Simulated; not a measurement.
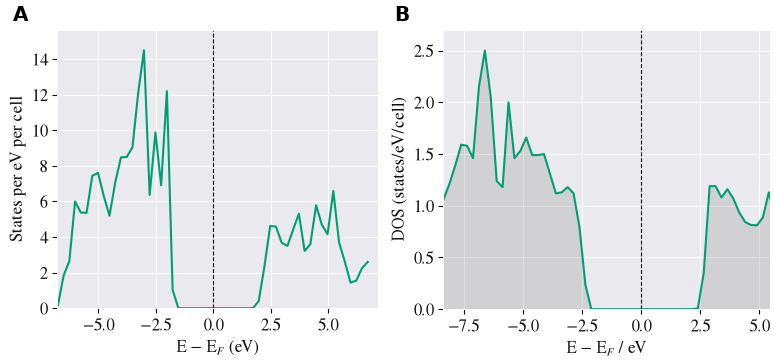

Two computed total densities of states (energies from the Fermi level, put mid-gap where there is a gap).

**Match each plot to its system.**
1. CdBiClO2, space group P2_1/m, 10 atoms in the cell; r2SCAN, the program
2. BN, space group P6_3/mmc, 4 atoms in the cell; r2SCAN, the program

A is 1 (CdBiClO2: gap 3.6 eV, 10 atoms in the cell); B is 2 (BN: gap 4.7 eV, 4 atoms in the cell).

Time and hardware: of two timed runs behind this (inputs of 4 to 10 atoms), the shorter needed 36 s of wall time and the longer 2.7 min, on one thread (processor not recorded). The program was a development build.
